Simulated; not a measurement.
# Ru: single-point calculation

Ru (6 atoms in the cell), computed with DFT, PBE, plane waves, PAW, no spin polarisation.

The structure derives from a Materials Project entry. Figures and captions count atoms from 1; the log counts them from 0 in places.

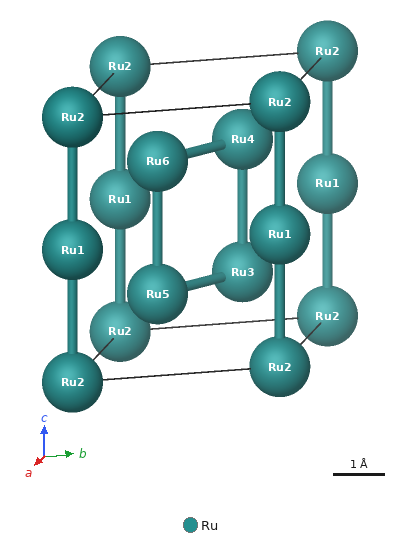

**Figure 1.** The structure as given in the input (ball-and-stick view of the cell of the calculation, seen slightly off an axis; atoms are numbered from 1 in the order of the input).

### Summary

| quantity | value |
| --- | --- |
| outcome | converged |
| space group (tolerance 0.01 Å) | P6/mmm (191) |
| electrons treated | 96 |
| free energy | −35214.4375 eV |
| Fermi energy | 22.669 eV |
| gap on the k-point mesh | none (metallic) |
| pressure | −2.26 GPa |
| largest force (length of the vector) | under 0.001 eV/Å |
| hardware | 1 thread of Arm Neoverse V2, 240 GiB of memory available, shared host |
| wall time | 7.4 s |
| peak memory | 0.41 GiB |

### Notes

Settings noted for this run: scf.mixing.algorithm set to msr1; scf.mixing.beta set to 0.1; scf.mixing.ndim set to 16; basis.ecutwfc set to 200 eV (from 420). These settings are looser than, or depart from, a standard set-up, so the numbers are not reference values for this system. Warnings of the run: the cutoff is below the recommended one.

### The input
```yaml
crystal:
  lattice:
    - [2.1342321635, -3.6965985423, 0.0]
    - [-4.268464327, 0.0, 0.0]
    - [0.0, 0.0, -5.3639323747]
  atoms:
    - { symbol: Ru, position: [1.0, 0.0, 0.5] }
    - { symbol: Ru, position: [1.0, 0.0, 0.0] }
    - { symbol: Ru, position: [0.3333333333, 0.6666666667, 0.25] }
    - { symbol: Ru, position: [0.3333333333, 0.6666666667, 0.75] }
    - { symbol: Ru, position: [0.6666666667, 0.3333333333, 0.25] }
    - { symbol: Ru, position: [0.6666666667, 0.3333333333, 0.75] }
basis:
  ecutwfc: "200 eV"
kpoints:
  mp_grid: { grid: [12, 12, 6] }
hamiltonian:
  xc: pbe
scf:
  occupations: { method: gaussian, width: 0.1 }
  mixing: { algorithm: msr1, beta: 0.1, ndim: 16 }
output:
  forces: true
  eigenvalues: true
  stress: true
```

Launch command:
```bash
dft run input.yaml --threads 1 --pin off --max-ram 2560MiB --backend cpu --events-out ev --progress --plain --runs-dir out
```

### The program's output
```
Warning: basis.ecutwfc = 200 eV is below the records' recommended 420 eV, and the density's cutoff is lower with it unless basis.ecutrho_ratio is high enough to keep the records' density cutoff: compare with a run at a higher cutoff
Engine: dft, aarch64-unknown-linux-gnu
Pseudopotentials: kind: paw
Pseudopotential: Ru, paw, valence charge 16, recommended cutoff 420 eV (normal), Ru.paw
Functional definition: PBE
  parameter kappa = 0.804
  parameter beta = 0.06672455060314922
  exchange = pbe_x(kappa = kappa, mu = beta*pi^2/3)
  correlation = pbe_c(beta = beta)
Crystal: 6 atoms, lattice volume = 84.636 Å³
Basis set: ecut = 200 eV, 541 PW (Γ), exchange–correlation on 40×40×50 points (8 copies of the dense FFT grid, shifted against one another)
Bands: 58, of which v1, the nominal top of the filled ones, is band 48 counted from 1 (47 counted from 0)
Symmetry: 48 space group operations
Space group: P6/mmm (ITA 191), of the structure as read, at distance tolerance 4.4e-5 Å
k-points: 76 of 864
Non-local potential: Ru, projectors of the file, l = 0: 3, l = 1: 2, l = 2: 2, l = 3: 1
PAW form: soft (Blöchl's): semilocal exchange-correlation on the pseudo side does not see the compensation charge
PAW one-centre angular grid: Ru, 590 points (default); XC on 64 Gauss nodes
Initial density: superposition of atomic densities (neutral atoms: chi_scale 0, normalization atom), corrected by the library's trained network
Initial wavefunctions: pseudopotential atomic-orbital guess
Functional: x = pbe(κ = 0.804, μ = 0.2195149727645171), c = pbe(β = 0.06672455060314922)
SCF iter   1: F=—  HF=-35218.489009 eV  |F-HF|=—  |Δ(HF+E_count)|=         —  Δρ=1.51e-1  dr2=1.03e1  ethr=1.77e-3  ⟨swp⟩=4.4  Hψ=14251  notcnv=0
preconditioner: auto → Kerker (q_TF=auto, 2.786 Å⁻¹)  [metal: Δε(μ)=0.010 eV  Ē_g=5.015 eV  σ=0.100 eV  W_gap=0.06  n_scr=22 (ndim 16)  ℏωp=28.0 eV  f_vac=0.000  D(μ)=7.25/eV (n_scr^D=96)]
SCF iter   2: F=—  HF=-35217.557582 eV  |F-HF|=—  |Δ(HF+E_count)|=   9.31e-1  Δρ=1.35e-1  dr2=7.88e0  ethr=1.77e-3  ⟨swp⟩=2.0  Hψ=5611  notcnv=0  defer=24
SCF iter   3: F=—  HF=-35214.445771 eV  |F-HF|=—  |Δ(HF+E_count)|=    3.11e0  Δρ=2.46e-2  dr2=4.27e-1  ethr=1.77e-3  ⟨swp⟩=2.2  Hψ=8536  notcnv=0  defer=24
SCF iter   4: F=—  HF=-35214.434514 eV  |F-HF|=—  |Δ(HF+E_count)|=   1.13e-2  Δρ=1.47e-2  dr2=9.45e-2  ethr=4.45e-4  ⟨swp⟩=1.1  Hψ=5105  notcnv=0  defer=140
SCF iter   5: F=—  HF=-35214.443053 eV  |F-HF|=—  |Δ(HF+E_count)|=   8.54e-3  Δρ=7.09e-3  dr2=5.03e-2  ethr=9.84e-5  ⟨swp⟩=1.6  Hψ=4627  notcnv=0  defer=140
SCF iter   6: F=—  HF=-35214.438808 eV  |F-HF|=—  |Δ(HF+E_count)|=   4.24e-3  Δρ=8.78e-4  dr2=3.88e-4  ethr=5.24e-5  ⟨swp⟩=1.4  Hψ=4401  notcnv=0  defer=140
SCF iter   7: F=—  HF=-35214.438767 eV  |F-HF|=—  |Δ(HF+E_count)|=   4.10e-5  Δρ=1.16e-4  dr2=1.11e-5  ethr=4.04e-7  ⟨swp⟩=1.8  Hψ=4650  notcnv=0  defer=140
SCF iter   8: F=—  HF=-35214.437496 eV  |F-HF|=—  |Δ(HF+E_count)|=   1.27e-3  Δρ=3.55e-5  dr2=6.29e-7  ethr=1.15e-8  ⟨swp⟩=2.0  Hψ=6089  notcnv=0  defer=140
SCF iter   9: F=-35214.437496 eV  HF=-35214.437496 eV  |F-HF|=4.46e-8  |Δ(HF+E_count)|=   1.52e-8  Δρ=5.94e-6  dr2=5.37e-8  ethr=1.04e-10  ⟨swp⟩=7.7  Hψ=13886  notcnv=0
SCF 1 converged in 9 iterations: F = -35214.437496 eV  dr2 = 5.37e-8
  greatest PAW one-centre occupation: 1.075 electrons in one spin orbital (limit 2), on the Ru atom at site 5 (counted from 0), in its partial waves of l = 1
```

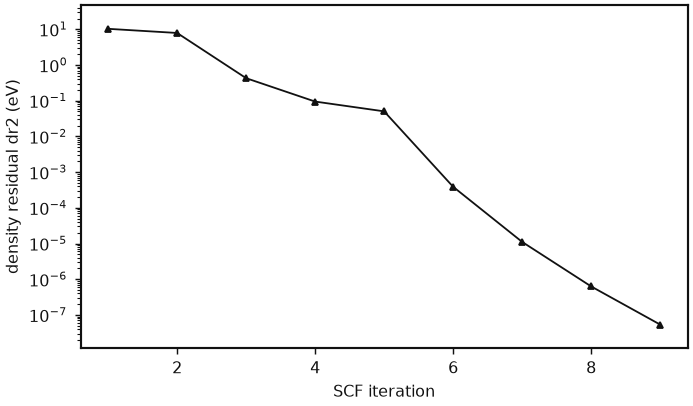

**Figure 2.** Convergence of the self-consistent field: density residual dr2 against the SCF iteration. The residual falls at every step.

```
SCF converged after 9 iterations
Free energy (F): -35214.437496 eV
Harris-Foulkes:  -35214.437496 eV  (|F-HF|=4.46e-8)
Internal energy: -35214.395412 eV  (E = F + TS)
E sigma→0 (E₀):  -35214.416454 eV
Entropy (-TS):   -0.042084 eV (-7.014 meV/atom)
Fermi energy:    22.669137 eV
--- Per-component energies (eV) ---
  E_band       = -465.260779
  E_kinetic    = 3217.663373
  E_local      = -7634.796657  (includes V_loc(G=0)·N_el)
  E_nonlocal   = 1852.164662
  E_hartree    = 2416.533060
  E_xc         = -1174.489463
  E_vxc        = -1476.129617  (∫ρ·V_xc dr)
  E_paw        = -20699.000332  (= ΣΔE_a)
  E_vpaw       = -1257.189032  (= ΣTr[D̂ρ^β])
  E_aug_tail   = -0.030881  (compensation charges beyond the density's cutoff)
  E_ewald      = -13192.439173
  E_smearing   = -0.042084  (= −TS)
  E_closure    = -0.000000  (closes the sum)
  Σ components = -35214.437496   (vs F -35214.437496, Δ=0.00e0)
--- Forces (eV/Å), atoms counted from 1 ---
  atom   1  Ru    -0.00000000    -0.00000000     0.00000000
  atom   2  Ru     0.00000000     0.00000000     0.00000000
  atom   3  Ru    -0.00000000    -0.00000000    -0.00000000
  atom   4  Ru    -0.00000000     0.00000000    -0.00000000
  atom   5  Ru     0.00000000    -0.00000000     0.00000000
  atom   6  Ru     0.00000000     0.00000000     0.00000000
  max |Σ_I F_I| component: 2.78e-17 eV/Å
--- Stress (GPa, compression-positive) ---
       -2.774974      -0.000000       0.000000
       -0.000000      -2.774974       0.000000
        0.000000       0.000000      -1.225560
  P = ⅓ Tr σ = -2.2585 GPa (-22.585 kbar)
--- Band table (eV; the first three rows and the last of 76) ---
  k-point 0: bands = ["-52.6310", "-52.5446", "-52.4649", "-52.4430", "-52.3832", "-52.3325", "-21.9348", "-21.9348", "-21.8966", "-21.7736", "-21.7736", "-21.6969", "-21.6322", "-21.6322", "-21.4404", "-21.4308", "-21.4308", "-21.2434", "-21.2406", "-21.1848", "-21.1848", "-21.1786", "-21.0401", "-21.0401", "14.7537", "16.8997", "16.8997", "17.0886", "17.4348", "17.4348", "18.0445", "19.2877", "19.3959", "19.3959", "19.4344", "19.4344", "19.6207", "19.7589", "20.4851", "20.4851", "20.6377", "20.6377", "20.7137", "20.7137", "21.1991", "21.1991", "21.3320", "21.3320", "23.4030", "23.4030", "24.0414", "24.0414", "24.2892", "24.2892", "25.1000", "25.9222", "26.5695", "32.1003"]
  k-point 1: bands = ["-52.6252", "-52.5513", "-52.4628", "-52.4439", "-52.3795", "-52.3361", "-22.0871", "-21.8822", "-21.8822", "-21.7937", "-21.7937", "-21.7562", "-21.7407", "-21.5899", "-21.5899", "-21.5436", "-21.5436", "-21.2162", "-21.1762", "-21.1762", "-21.0302", "-20.9921", "-20.9216", "-20.9216", "14.9477", "16.7713", "16.7713", "17.2677", "17.3804", "17.3804", "17.7090", "19.1890", "19.1890", "19.3302", "19.3515", "19.3515", "19.9564", "20.4206", "20.4537", "20.4537", "20.5207", "20.5207", "20.7263", "20.7263", "21.6170", "21.6170", "21.8617", "21.8617", "23.2124", "23.2124", "23.8678", "23.8678", "24.2035", "24.2145", "24.2145", "24.4753", "28.0173", "32.2707"]
  k-point 2: bands = ["-52.6098", "-52.5681", "-52.4571", "-52.4460", "-52.3705", "-52.3447", "-21.8842", "-21.7745", "-21.7745", "-21.7034", "-21.7034", "-21.6080", "-21.5378", "-21.5306", "-21.5306", "-21.4072", "-21.4072", "-21.1576", "-21.1340", "-21.1079", "-21.1079", "-21.1033", "-20.9194", "-20.9194", "15.4865", "17.0421", "17.4700", "17.4700", "17.9198", "18.0212", "18.0212", "18.6529", "18.6529", "18.9118", "18.9350", "18.9350", "20.4540", "20.4540", "20.4829", "20.4829", "20.6797", "20.9226", "21.1072", "21.1072", "21.6918", "21.6918", "22.3801", "22.3801", "22.9616", "22.9863", "23.0467", "23.0467", "23.8360", "23.8360", "24.0823", "24.0823", "29.8644", "32.3713"]
  k-point 75: bands = ["-52.4692", "-52.4692", "-52.4653", "-52.4653", "-52.4653", "-52.4653", "-22.1107", "-22.1107", "-21.8271", "-21.8271", "-21.8271", "-21.8271", "-21.4200", "-21.4200", "-21.4056", "-21.4056", "-21.4056", "-21.4056", "-21.2849", "-21.2849", "-21.2849", "-21.2849", "-21.0608", "-21.0608", "17.1375", "17.1375", "17.9716", "17.9716", "18.1917", "18.1917", "18.1917", "18.1917", "19.4343", "19.4343", "19.4343", "19.4343", "19.5732", "19.5732", "19.5732", "19.5732", "20.4384", "20.4384", "20.4384", "20.4384", "20.8100", "20.8100", "22.7379", "22.7379", "22.9093", "22.9093", "22.9093", "22.9093", "24.0182", "24.0182", "24.1108", "24.1108", "25.7285", "25.7285"]
```
